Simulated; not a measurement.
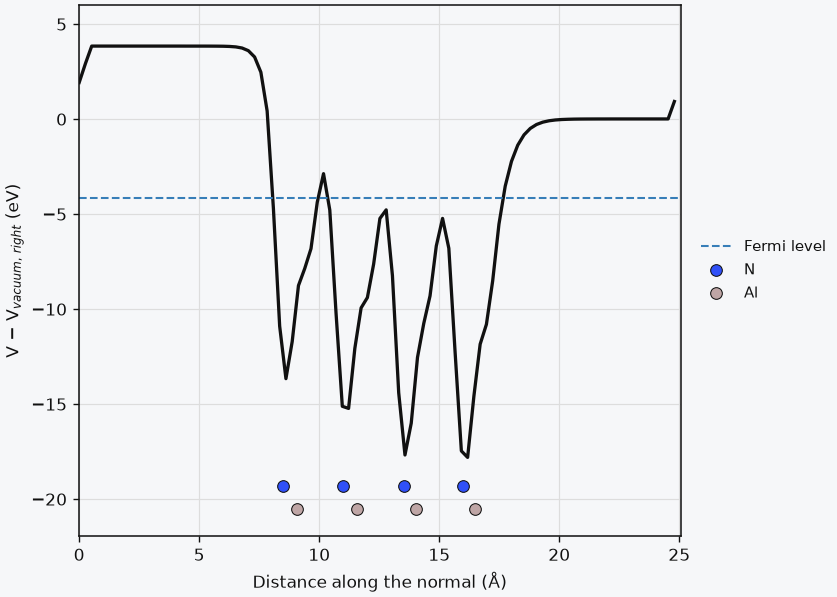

Plane-averaged electrostatic potential energy of an electron across the slab; circles at the bottom mark the heights of the atoms (positions after relaxation). System: a (001) slab cut from AlN (P6_3mc), ended by Al above and N below, 8 atoms in the cell. Computed with an electronic-structure code: DFT r2SCAN, scalar-relativistic, plane waves, PAW, no spin polarisation, 9×9×1 k mesh, 500 eV cutoff, Gaussian smearing of 0.05 eV.

The work function is 4.15 eV at the right face and 7.99 eV at the left. The vacuum level is 3.83 eV higher at the left than at the right, so the slab carries a dipole along its normal; the ramp in the vacuum, at or near the edge of the plot, is the dipole correction that keeps each side flat. The outermost atoms are 8.0 Å apart, which leaves 17.1 Å of vacuum in a cell 25.1 Å high.

Run time: a run of the r2SCAN relaxation behind this (8 atoms in its input) took 18 s on 2 threads of AMD EPYC 9R45 (Zen 5), with a peak memory of 0.93 GiB. The host was shared, and the program was a development build.
